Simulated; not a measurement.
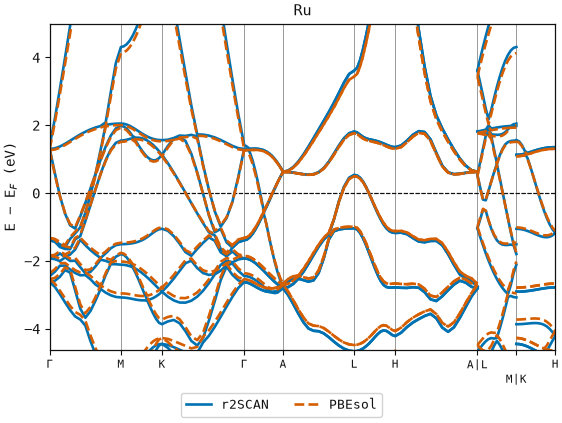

Band structures of hcp Ru, space group P6_3/mmc, 2 atoms in the cell (a = 2.706 Å, c = 4.282 Å (hexagonal axes)), by two methods on the same cell. Each is counted from its own Fermi level.

**How do the methods compare?**

Both give a metal. Levels within 1 eV of the Fermi level differ by 0.02 eV on average and by 0.10 eV at most (between Γ and A). Filled levels 1 to 5 eV under it lie 0.11 eV deeper on average in r2SCAN than in PBEsol.

Settings. r2SCAN: built-in PAW, no spin polarisation, no spin-orbit coupling, 11×11×6 k mesh, 500 eV cutoff, Fermi-Dirac smearing of 0.05 eV. PBEsol: built-in PAW, no spin polarisation, no spin-orbit coupling, 11×11×6 k mesh, 420 eV cutoff, Fermi-Dirac smearing of 0.05 eV.

The cell is at −6 GPa in PBEsol and −2 GPa in r2SCAN. The PAW data sets were made with another functional.

Cost: of two timed runs behind this (inputs of 2 atoms), the shorter took 1.3 s of wall time and the longer 8.1 s, on 2 threads of Intel Xeon Platinum 8488C (Sapphire Rapids) or Intel Xeon at 2.5 GHz (Skylake/Cascade Lake). The hosts were shared, so the times are rough. The program was a development build.
